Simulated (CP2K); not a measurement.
# MoS2 (R3m) in CP2K: convergence with supercell

Aim: find how far supercell must go before the results for MoS2 settle, at RPBE. This setting moves, with any that are tied to it; all else stays.

All numbers are computed with CP2K 2026.2; they aren't measurements. Logs are shortened: lines on timing, memory, paths and dates and some standing lists are left out, and cuts for length are marked.

## 1. The structure

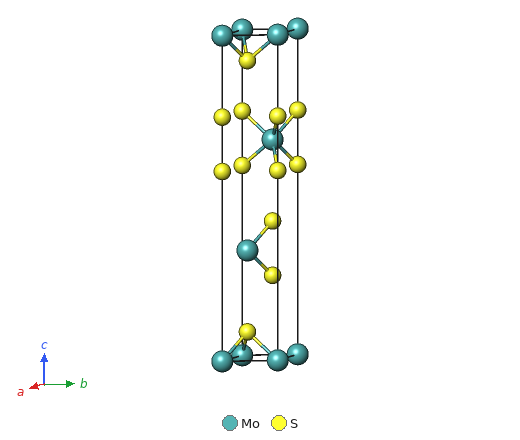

The structure, seen slightly off an axis (molybdenum teal, sulfur yellow).

Measurements of this composition are mostly on another form, of space group No. 194.

## 2. With supercell 1 × 1 × 1

Contents of mos2_converge.inp:

```
&GLOBAL
  PROJECT mos2_converge
  RUN_TYPE ENERGY_FORCE
  PRINT_LEVEL LOW
&END GLOBAL
&FORCE_EVAL
  METHOD QS
  STRESS_TENSOR ANALYTICAL
  &DFT
    BASIS_SET_FILE_NAME BASIS_MOLOPT
    POTENTIAL_FILE_NAME GTH_POTENTIALS
    &MGRID
      CUTOFF 450
      REL_CUTOFF 60
      NGRIDS 4
    &END MGRID
    &QS
      METHOD GPW
      EPS_DEFAULT 1.0E-9
    &END QS
    &SCF
      SCF_GUESS ATOMIC
      EPS_SCF 1.0E-6
      MAX_SCF 100
      ADDED_MOS 9
      CHOLESKY RESTORE
      &DIAGONALIZATION ON
        ALGORITHM STANDARD
      &END DIAGONALIZATION
      &MIXING ON
        METHOD BROYDEN_MIXING
        ALPHA 0.4
        BETA 1.5
        NBUFFER 8
      &END MIXING
      &SMEAR ON
        METHOD FERMI_DIRAC
        ELECTRONIC_TEMPERATURE [K] 1160.452
      &END SMEAR
    &END SCF
    &XC
      &XC_FUNCTIONAL
        &GGA_X_RPBE
        &END GGA_X_RPBE
        &GGA_C_PBE
        &END GGA_C_PBE
      &END XC_FUNCTIONAL
    &END XC
    &PRINT
      &MULLIKEN ON
      &END MULLIKEN
      &MO ON
        ENERGIES T
        OCCUPATION_NUMBERS T
        &EACH
          QS_SCF 0
        &END EACH
        ADD_LAST NUMERIC
      &END MO
    &END PRINT
  &END DFT
  &SUBSYS
    &CELL
      A 6.4149071181 0.0000000000 0.0000000000
      B 5.6365949916 3.0626508508 0.0000000000
      C 5.6365949916 1.4324291105 2.7070236565
      PERIODIC XYZ
      MULTIPLE_UNIT_CELL 1 1 1
    &END CELL
    &COORD
      SCALED
      Mo  0.0000000000 0.0000000000 0.0000000000
      S   0.4170000000 0.4170000000 0.4170000000
      S   0.2500000000 0.2500000000 0.2500000000
    &END COORD
    &TOPOLOGY
      MULTIPLE_UNIT_CELL 1 1 1
    &END TOPOLOGY
    &KIND Mo
      BASIS_SET DZVP-MOLOPT-SR-GTH-q14
      POTENTIAL GTH-PBE-q14
    &END KIND
    &KIND S
      BASIS_SET DZVP-MOLOPT-SR-GTH-q6
      POTENTIAL GTH-PBE-q6
    &END KIND
    &PRINT
      &ATOMIC_COORDINATES ON
      &END ATOMIC_COORDINATES
      &CELL ON
      &END CELL
    &END PRINT
  &END SUBSYS
  &PRINT
    &FORCES ON
    &END FORCES
    &STRESS_TENSOR ON
    &END STRESS_TENSOR
  &END PRINT
&END FORCE_EVAL
```

Potentials or basis: GTH_POTENTIALS Mo GTH-PBE-q14, S GTH-PBE-q6; DZVP-MOLOPT-SR-GTH basis.

Started as:

```sh
OMP_NUM_THREADS=1 cp2k.psmp -i mos2_converge.inp -o mos2_converge.out
```

mos2_converge.out:

```text

 CP2K| version string:                                       CP2K version 2026.2
 CP2K| Input file name                                         mos2_converge.inp

 GLOBAL| Force Environment number                                              1
 GLOBAL| Basis set file name                                        BASIS_MOLOPT
 GLOBAL| Potential file name                                      GTH_POTENTIALS
 GLOBAL| MM Potential file name                                     MM_POTENTIAL
 GLOBAL| Coordinate file name                                      __STD_INPUT__
 GLOBAL| Method name                                                        CP2K
 GLOBAL| Project name                                              mos2_converge
 GLOBAL| Run type                                                   ENERGY_FORCE
 GLOBAL| FFT library                                                       FFTW3
[... 8 lines left out ...]
 GLOBAL| CPU model name                                                  UNKNOWN

 CELL| Volume [angstrom^3]:                                            53.183867
 CELL| Vector a [angstrom]:       6.415     0.000     0.000   |a| =     6.414907
 CELL| Vector b [angstrom]:       5.637     3.063     0.000   |b| =     6.414907
 CELL| Vector c [angstrom]:       5.637     1.432     2.707   |c| =     6.414907
 CELL| Angle (b,c), alpha [degree]:                                    28.517500
 CELL| Angle (a,c), beta  [degree]:                                    28.517500
 CELL| Angle (a,b), gamma [degree]:                                    28.517500
 CELL| Numerically orthorhombic:                                              NO
 CELL| Periodicity                                                           XYZ

 CELL_REF| Volume [angstrom^3]:                                        53.183867
 CELL_REF| Vector a [angstrom     6.415     0.000     0.000   |a| =     6.414907
 CELL_REF| Vector b [angstrom     5.637     3.063     0.000   |b| =     6.414907
 CELL_REF| Vector c [angstrom     5.637     1.432     2.707   |c| =     6.414907
 CELL_REF| Angle (b,c), alpha [degree]:                                28.517500
 CELL_REF| Angle (a,c), beta  [degree]:                                28.517500
 CELL_REF| Angle (a,b), gamma [degree]:                                28.517500
 CELL_REF| Numerically orthorhombic:                                          NO
 CELL_REF| Periodicity                                                       XYZ
[... 9 lines left out ...]
 TOTAL NUMBERS AND MAXIMUM NUMBERS

  Total number of            - Atomic kinds:                                   2
                             - Atoms:                                          3
                             - Shell sets:                                     3
                             - Shells:                                        18
                             - Primitive Cartesian functions:                 15
                             - Cartesian basis functions:                     59
                             - Spherical basis functions:                     52

  Maximum angular momentum of- Orbital basis functions:                        3
                             - Local part of the GTH pseudopotential:          2
                             - Non-local part of the GTH pseudopotential:      4

 MODULE QUICKSTEP: ATOMIC COORDINATES IN ANGSTROM

   Atom Kind Element         X             Y             Z       Z(eff)     Mass
      1    1 Mo   42      0.000000      0.000000      0.000000  14.0000  95.9600
      2    2 S    16      7.375936      1.874448      1.128829   6.0000  32.0650
      3    2 S    16      4.422024      1.123770      0.676756   6.0000  32.0650

 SCF PARAMETERS         Density guess:                                    ATOMIC
                        --------------------------------------------------------
                        max_scf:                                             100
[... 13 lines left out ...]
                        --------------------------------------------------------
                        Smear method:                                FERMI_DIRAC
                        Electronic temperature [K]:                       1160.5
                        Electronic temperature [a.u.]:                  3.67E-03
                        Accuracy threshold:                             1.00E-10
                        --------------------------------------------------------
                        No outer SCF

 Extrapolation method: initial_guess

 Number of electrons:                                                         26
 Number of occupied orbitals:                                                 13
 Number of molecular orbitals:                                                22

 Number of orbital functions:                                                 52
 Number of independent orbital functions:                                     52

 SCF WAVEFUNCTION OPTIMIZATION

  Step     Update method      Time    Convergence         Total energy    Change
  ------------------------------------------------------------------------------
     1 NoMix/Diag. 0.40E+00    4.7     0.97309702       -89.2656419439 -8.93E+01
     2 Broy./Diag. 0.40E+00    9.1     0.30458566       -87.3098404658  1.96E+00
     3 Broy./Diag. 0.40E+00    9.1     0.18760565       -87.4747816723 -1.65E-01
     4 Broy./Diag. 0.40E+00    9.1     0.07774504       -88.1448334880 -6.70E-01
     5 Broy./Diag. 0.40E+00    9.1     0.08094989       -88.7699825030 -6.25E-01
     6 Broy./Diag. 0.40E+00    9.1     0.01941887       -88.4951820267  2.75E-01
     7 Broy./Diag. 0.40E+00    9.2     0.00619589       -88.5367775812 -4.16E-02
     8 Broy./Diag. 0.40E+00    9.2     0.00634259       -88.4892042495  4.76E-02
     9 Broy./Diag. 0.40E+00    9.3     0.00129581       -88.4660046667  2.32E-02
    10 Broy./Diag. 0.40E+00    9.3     0.00045865       -88.4686925587 -2.69E-03
    11 Broy./Diag. 0.40E+00    9.3     0.00015893       -88.4696500454 -9.57E-04
    12 Broy./Diag. 0.40E+00    9.3     0.00004600       -88.4694681512  1.82E-04
    13 Broy./Diag. 0.40E+00    9.3     0.00005142       -88.4690220214  4.46E-04
    14 Broy./Diag. 0.40E+00    9.3     0.00001364       -88.4690357405 -1.37E-05
    15 Broy./Diag. 0.40E+00    9.3     0.00000992       -88.4690467763 -1.10E-05
    16 Broy./Diag. 0.40E+00    9.3     0.00000326       -88.4690215772  2.52E-05
    17 Broy./Diag. 0.40E+00    9.3     0.00000111       -88.4690016821  1.99E-05
    18 Broy./Diag. 0.40E+00    9.3     0.00000038       -88.4690015287  1.53E-07

  *** SCF run converged in    18 steps ***

  Electronic density on regular grids:        -25.9999999978        0.0000000022
  Core density on regular grids:               25.9999999809       -0.0000000191
  Total charge density on r-space grids:       -0.0000000169
  Total charge density g-space grids:          -0.0000000169

  Overlap energy of the core charge distribution:               0.00000000000676
  Self energy of the core charge distribution:               -176.94184945816679
  Core Hamiltonian energy:                                     40.80820772056722
  Hartree energy:                                              60.33924907881804
  Exchange-correlation energy:                                -12.67460853884901
  Electronic entropic energy:                                  -0.00000033107160
  Fermi energy:                                                 0.37911686623620

  Total energy:                                               -88.46900152869719
  Total energy (extrapolated to T->0):                        -88.46900136316140

 MO| EIGENVALUES AND OCCUPATION NUMBERS
 MO|
 MO|  Index      Eigenvalue [a.u.]        Eigenvalue [eV]             Occupation
 MO|      1              -1.907097             -51.894760               2.000000
 MO|      2              -0.913584             -24.859879               2.000000
 MO|      3              -0.913567             -24.859425               2.000000
 MO|      4              -0.913567             -24.859425               2.000000
 MO|      5              -0.214209              -5.828919               2.000000
 MO|      6              -0.156863              -4.268453               2.000000
[... 14 lines left out ...]
 MO|     21               0.756870              20.595489               0.000000
 MO|     22               0.756871              20.595512               0.000000
 MO| Sum:                                                              26.000000
 MO| E(Fermi):            0.379117 a.u.         10.316295 eV

 !-----------------------------------------------------------------------------!
                     Mulliken Population Analysis

 #  Atom  Element  Kind  Atomic population                           Net charge
       1     Mo       1         14.817614                             -0.817614
       2     S        2          5.592591                              0.407409
       3     S        2          5.589795                              0.410205
 # Total charge                             26.000000                  0.000000

 !-----------------------------------------------------------------------------!

 ENERGY| Total FORCE_EVAL ( QS ) energy [hartree]            -88.469000749760852

 FORCES| Atomic forces [hartree/bohr]
 FORCES|   Atom     x               y               z               |f|
 FORCES|      1  4.04101920E-03  1.02668263E-03  6.18516886E-04   4.21502984E-03
 FORCES|      2 -6.73213619E-02 -1.71082521E-02 -1.03031353E-02   7.02211696E-02
 FORCES|      3  6.32796652E-02  1.60813973E-02  9.68451469E-03   6.60054331E-02
 FORCES| Sum    -6.77521050E-07 -1.72178896E-07 -1.03689308E-07
 FORCES| Total atomic force                                       7.06704902E-07

 STRESS| Analytical stress tensor [bar]
 STRESS|                        x                   y                   z
 STRESS|      x        5.45768809609E+04  -7.80775325682E+04  -4.70198458872E+04
 STRESS|      y       -7.80775325682E+04   3.41971289087E+05  -1.19487772467E+04
 STRESS|      z       -4.70198458872E+04  -1.19487772467E+04   3.54619414943E+05
 STRESS| 1/3 Trace                                             2.50389194997E+05
 STRESS| Determinant                                           3.60514657910E+15

 STRESS| Eigenvectors and eigenvalues of the analytical stress tensor [bar]
 STRESS|                        1                   2                   3
 STRESS| Eigenvalues   2.75392281478E+04   3.61812993645E+05   3.61815363198E+05
 STRESS|      x           0.958705091842     -0.225882999492     -0.172804564224
 STRESS|      y           0.243634366718      0.965749610000      0.089274778847
 STRESS|      z           0.146720285681     -0.127689315624      0.980901930085
```

Wall time 3.1 min (1 thread of Arm Neoverse N1, shared host); peak memory 0.47 GiB.

What came out:

```
Free energy            : -2407.3639 eV
Pressure               : 25.0 GPa
Largest force          : 3.611 eV/Å
Band gap on the k mesh : 2.76 eV
Mulliken charges       : Mo -0.82; S +0.41 e
```

## 3. With supercell 2 × 1 × 1

Edit mos2_converge.inp of step 2 so:

```diff
@@ -24,3 +24,3 @@
       MAX_SCF 100
-      ADDED_MOS 9
+      ADDED_MOS 19
       CHOLESKY RESTORE
@@ -67,3 +67,3 @@
       PERIODIC XYZ
-      MULTIPLE_UNIT_CELL 1 1 1
+      MULTIPLE_UNIT_CELL 2 1 1
     &END CELL
@@ -76,3 +76,3 @@
     &TOPOLOGY
-      MULTIPLE_UNIT_CELL 1 1 1
+      MULTIPLE_UNIT_CELL 2 1 1
     &END TOPOLOGY
```

Potentials or basis: GTH_POTENTIALS Mo GTH-PBE-q14, S GTH-PBE-q6; DZVP-MOLOPT-SR-GTH basis.

Started as:

```sh
OMP_NUM_THREADS=1 cp2k.psmp -i mos2_converge.inp -o mos2_converge.out
```

Wall time 5.1 min (1 thread of Arm Neoverse N1, shared host); peak memory 0.88 GiB.

Results:

```
Free energy            : -4825.4237 eV
Pressure               : 13.1 GPa
Largest force          : 0.840 eV/Å
Band gap on the k mesh : 2.80 eV
Mulliken charges       : Mo -0.74; S +0.36, +0.38 e
```

## 4. With supercell 2 × 2 × 1

Edit mos2_converge.inp of step 3 so:

```diff
@@ -24,3 +24,3 @@
       MAX_SCF 100
-      ADDED_MOS 19
+      ADDED_MOS 39
       CHOLESKY RESTORE
@@ -67,3 +67,3 @@
       PERIODIC XYZ
-      MULTIPLE_UNIT_CELL 2 1 1
+      MULTIPLE_UNIT_CELL 2 2 1
     &END CELL
@@ -76,3 +76,3 @@
     &TOPOLOGY
-      MULTIPLE_UNIT_CELL 2 1 1
+      MULTIPLE_UNIT_CELL 2 2 1
     &END TOPOLOGY
```

Started as:

```sh
OMP_NUM_THREADS=1 cp2k.psmp -i mos2_converge.inp -o mos2_converge.out
```

It took 10 min on 1 thread of Arm Neoverse N1, shared host; peak memory 1.8 GiB.

What came out:

- Free energy: -9660.0946 eV
- Pressure: 10.1 GPa
- Largest force: 0.955 eV/Å
- Band gap on the k mesh: 2.38 eV
- Mulliken charges: Mo -0.73; S +0.36, +0.37 e

## 5. With supercell 2 × 2 × 2

Edit mos2_converge.inp of step 4 so:

```diff
@@ -24,3 +24,3 @@
       MAX_SCF 100
-      ADDED_MOS 39
+      ADDED_MOS 79
       CHOLESKY RESTORE
@@ -67,3 +67,3 @@
       PERIODIC XYZ
-      MULTIPLE_UNIT_CELL 2 2 1
+      MULTIPLE_UNIT_CELL 2 2 2
     &END CELL
@@ -76,3 +76,3 @@
     &TOPOLOGY
-      MULTIPLE_UNIT_CELL 2 2 1
+      MULTIPLE_UNIT_CELL 2 2 2
     &END TOPOLOGY
```

Started as:

```sh
OMP_NUM_THREADS=1 cp2k.psmp -i mos2_converge.inp -o mos2_converge.out
```

Run time: 16 min. Hardware: 1 thread of Arm Neoverse N1, shared host.

The calculation hadn't finished when its time ran out.

## 6. With supercell 3 × 2 × 2

Edit mos2_converge.inp of step 5 so:

```diff
@@ -24,3 +24,3 @@
       MAX_SCF 100
-      ADDED_MOS 79
+      ADDED_MOS 118
       CHOLESKY RESTORE
@@ -67,3 +67,3 @@
       PERIODIC XYZ
-      MULTIPLE_UNIT_CELL 2 2 2
+      MULTIPLE_UNIT_CELL 3 2 2
     &END CELL
@@ -76,3 +76,3 @@
     &TOPOLOGY
-      MULTIPLE_UNIT_CELL 2 2 2
+      MULTIPLE_UNIT_CELL 3 2 2
     &END TOPOLOGY
```

Potentials or basis: GTH_POTENTIALS Mo GTH-PBE-q14, S GTH-PBE-q6; DZVP-MOLOPT-SR-GTH basis.

Started as:

```sh
OMP_NUM_THREADS=1 cp2k.psmp -i mos2_converge.inp -o mos2_converge.out
```

Run time: 16 min. Hardware: 1 thread of Arm Neoverse N1, shared host.

The calculation hadn't finished when its time ran out.

## 7. With supercell 3 × 3 × 2

Edit mos2_converge.inp of step 6 so:

```diff
@@ -24,3 +24,3 @@
       MAX_SCF 100
-      ADDED_MOS 118
+      ADDED_MOS 177
       CHOLESKY RESTORE
@@ -67,3 +67,3 @@
       PERIODIC XYZ
-      MULTIPLE_UNIT_CELL 3 2 2
+      MULTIPLE_UNIT_CELL 3 3 2
     &END CELL
@@ -76,3 +76,3 @@
     &TOPOLOGY
-      MULTIPLE_UNIT_CELL 3 2 2
+      MULTIPLE_UNIT_CELL 3 3 2
     &END TOPOLOGY
```

Started as:

```sh
OMP_NUM_THREADS=1 cp2k.psmp -i mos2_converge.inp -o mos2_converge.out
```

It took 16 min on 1 thread of Arm Neoverse N1, shared host.

The run was cut off at its time limit.

## 8. Summary

| supercell | energy less the tightest run, at zero smearing (meV/atom) | pressure (GPa) | largest force (eV/Å) | gap on the mesh (eV) | SCF cycles | CPU time (s) | peak memory (GiB) |
| --- | --- | --- | --- | --- | --- | --- | --- |
| 1 × 1 × 1 | 2553.23 | 25.04 | 3.611 | 2.762 | 18 | 180 | 0.47 |
| 2 × 1 × 1 | 770.60 | 13.08 | 0.840 | 2.799 | 16 | 300 | 0.88 |
| 2 × 2 × 1 | 0.00 | 10.08 | 0.955 | 2.383 | 16 | 600 | 1.8 |
| 2 × 2 × 2 | timed out after 960 s | - | - | - | - | - | - |
| 3 × 2 × 2 | timed out after 960 s | - | - | - | - | - | - |
| 3 × 3 × 2 | timed out after 960 s | - | - | - | - | - | - |

Not settled before the last step: the energy (to 1 meV/atom), the pressure (to 0.1 GPa), the largest force (to 0.005 eV/Å), the gap on the mesh (to 0.01 eV). The tightest run that finished is the yardstick and may itself not be fully converged.

Caveats: a small supercell at the Gamma point samples the zone coarsely, so gaps, energies and pressures aren't converged; the potentials were made for another functional, which shifts forces and pressure; the basis of atomic orbitals isn't converged, which shifts pressures, moduli and gaps.
